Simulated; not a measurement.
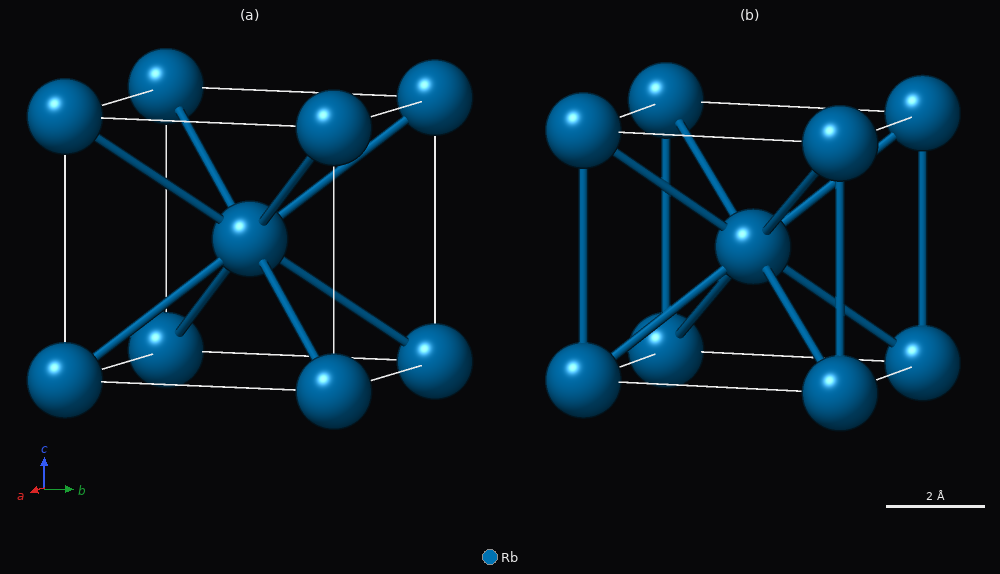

Left: a symmetric starting cell of Rb. Right: the same structure after one change, at the same scale. Style: ball-and-stick. Shown: the conventional cell (2 times the calculation's cell), slightly off an axis. Lengths and directions refer to the drawn axes.

All numbers below come from DFT PBE, scalar-relativistic, plane waves, PAW. Set-up: plane-wave cutoff 420 eV; k-point mesh 10 × 10 × 10; occupations gaussian; smearing width 0.1 eV; no spin polarisation.

Which change leads from the left to the right?

Answer. The cell is strained by +3.7 % along [1 1 0], −5.3 % along c, −8.3 % along [1 −1 0] (volume −10.0 %), the atoms keeping their fractional coordinates. No relaxation follows. The starting cell wasn't computed here and needn't be at equilibrium, so the pressure needn't be due to the change alone.

And its effect?

Answer. Some distances before and after: Rb–Rb 4.992 → 4.622 to 5.045 Å, Rb–Rb 5.462 → 5.171 Å. The space group (tolerance 0.01 Å) goes from I4/mmm (No. 139) to Fmmm (No. 69). The pressure is 0.2 GPa (not all of it need come from the change, since the unchanged cell can be under pressure at this level too). The principal stresses (compression positive) are 0.5 GPa along [1 −1 0], 0.3 GPa along c, −0.1 GPa along [1 1 0]. All forces vanish by symmetry.

Cost: the PBE single point behind this took 15 s (wall time) on one thread (processor not recorded). Launch command: `dft run input.yaml --threads 1 --pin off --max-ram 1331MiB --backend cpu --events-out ev --progress --plain --runs-dir out`. The program was a development build.
